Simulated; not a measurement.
Geometry relaxation, with input and output: EuIn2Au (part 4 of 4)

EuIn2Au (Cmcm, 8 atoms in the cell); DFT PBE, scalar-relativistic, plane waves, PAW, spin-polarised; cutoff 420 eV, 8×8×4 k-mesh, Gaussian smearing of 0.05 eV, collinear spins. The structure derives from an entry of the Crystallography Open Database.

Geometry of the input (Å; fractional positions):
```
2.3483  -5.5459  0.0000
2.3483  5.5459  0.0000
0.0000  0.0000  7.5600
Eu 0.9241  0.0759  0.7500
Eu 0.0759  0.9241  0.2500
In 0.6364  0.3636  0.5524
In 0.3636  0.6364  0.0524
In 0.3636  0.6364  0.4476
In 0.6364  0.3636  0.9476
Au 0.2105  0.7895  0.7500
Au 0.7895  0.2105  0.2500
```

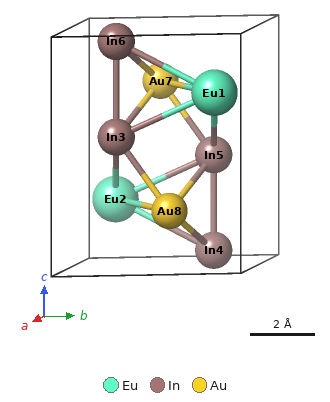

**Figure 1.** The geometry at step 3 of the log (ball-and-stick view of the reduced cell, seen slightly off an axis; atoms are numbered from 1 in the order of the input).

### Trajectory as extended XYZ (Å, eV, eV/Å), 5 frames, from step=1 to step=5
```
8
Lattice="2.3483 -5.5459 0.0000 2.3483 5.5459 0.0000 0.0000 0.0000 7.5600" Properties=species:S:1:pos:R:3:forces:R:3 step=1 energy=-66227.46830 pressure_GPa=1.45
Eu    2.3483   -4.7037    5.6700    0.0000   0.0077   0.0000
Eu    2.3483    4.7037    1.8900    0.0000  -0.0077   0.0000
In    2.3483   -1.5125    4.1759    0.0000   0.1300  -0.1270
In    2.3483    1.5125    0.3959    0.0000  -0.1300  -0.1270
In    2.3483    1.5125    3.3841    0.0000  -0.1300   0.1270
In    2.3483   -1.5125    7.1641    0.0000   0.1300   0.1270
Au    2.3483    3.2106    5.6700    0.0000   0.0260   0.0000
Au    2.3483   -3.2106    1.8900    0.0000  -0.0260   0.0000
8
Lattice="2.3624 -5.6109 0.0000 2.3624 5.6109 0.0000 0.0000 0.0000 7.6683" Properties=species:S:1:pos:R:3:forces:R:3 step=2 energy=-66227.48509 pressure_GPa=-0.61
Eu    2.3624   -4.7375    5.7512    0.0000   0.0104   0.0000
Eu    2.3624    4.7375    1.9171    0.0000  -0.0104   0.0000
In    2.3624   -1.5022    4.2118    0.0000  -0.0999   0.1007
In    2.3624    1.5022    0.3777    0.0000   0.0999   0.1007
In    2.3624    1.5022    3.4565    0.0000   0.0999  -0.1007
In    2.3624   -1.5022    7.2906    0.0000  -0.0999  -0.1007
Au    2.3624    3.2652    5.7512    0.0000   0.0189   0.0000
Au    2.3624   -3.2652    1.9171    0.0000  -0.0189   0.0000
8
Lattice="2.3590 -5.5843 0.0000 2.3590 5.5843 0.0000 0.0000 0.0000 7.6479" Properties=species:S:1:pos:R:3:forces:R:3 step=3 energy=-66227.49469 pressure_GPa=-0.04
Eu    2.3590   -4.7199    5.7359    0.0000   0.0025   0.0000
Eu    2.3590    4.7199    1.9120    0.0000  -0.0025   0.0000
In    2.3590   -1.5081    4.2112    0.0000  -0.0066   0.0063
In    2.3590    1.5081    0.3873    0.0000   0.0066   0.0063
In    2.3590    1.5081    3.4367    0.0000   0.0066  -0.0063
In    2.3590   -1.5081    7.2606    0.0000  -0.0066  -0.0063
Au    2.3590    3.2469    5.7359    0.0000   0.0053   0.0000
Au    2.3590   -3.2469    1.9120    0.0000  -0.0053   0.0000
8
Lattice="2.3581 -5.5824 0.0000 2.3581 5.5824 0.0000 0.0000 0.0000 7.6485" Properties=species:S:1:pos:R:3:forces:R:3 step=4 energy=-66227.49479 pressure_GPa=0.00
Eu    2.3581   -4.7179    5.7364    0.0000   0.0002   0.0000
Eu    2.3581    4.7179    1.9121    0.0000  -0.0002   0.0000
In    2.3581   -1.5085    4.2121    0.0000   0.0000   0.0002
In    2.3581    1.5085    0.3879    0.0000   0.0000   0.0002
In    2.3581    1.5085    3.4364    0.0000   0.0000  -0.0002
In    2.3581   -1.5085    7.2606    0.0000   0.0000  -0.0002
Au    2.3581    3.2465    5.7364    0.0000   0.0015   0.0000
Au    2.3581   -3.2465    1.9121    0.0000  -0.0015   0.0000
8
Lattice="2.3581 -5.5824 0.0000 2.3581 5.5824 0.0000 0.0000 0.0000 7.6485" Properties=species:S:1:pos:R:3:forces:R:3 step=5 energy=-66227.49654 pressure_GPa=-0.00
Eu    2.3581   -4.7179    5.7364    0.0000   0.0003   0.0000
Eu    2.3581    4.7179    1.9121    0.0000  -0.0003   0.0000
In    2.3581   -1.5085    4.2121    0.0000  -0.0001   0.0002
In    2.3581    1.5085    0.3879    0.0000   0.0001   0.0002
In    2.3581    1.5085    3.4364    0.0000   0.0001  -0.0002
In    2.3581   -1.5085    7.2606    0.0000  -0.0001  -0.0002
Au    2.3581    3.2465    5.7364    0.0000   0.0015   0.0000
Au    2.3581   -3.2465    1.9121    0.0000  -0.0015   0.0000
```

### Results in brief

- outcome: converged
- space group (tolerance 0.01 Å): Cmcm (63)
- electrons treated: 124
- free energy: −66227.4965 eV
- Fermi energy: 12.748 eV
- gap on the k-point mesh: none (metallic)
- net moment of the cell: 13.98 μB
- integrated absolute moment: 14.18 μB
- pressure: 0.00 GPa
- final volume: 201.37 Å³
- largest force (length of the vector) at the end: 0.001 eV/Å
- final cell: a = 6.060 Å, b = 6.060 Å, c = 7.648 Å, α = 90.00°, β = 90.00°, γ = 134.20°
- hardware: 8 threads of Intel Xeon (Granite Rapids), 32 GiB of memory available, shared host
- wall time: 62 s (CPU time 8 min)
- peak memory: 2.1 GiB

### Notes

The electronic state found may not be the lowest one. Spin–orbit coupling is left out, which matters for Au.
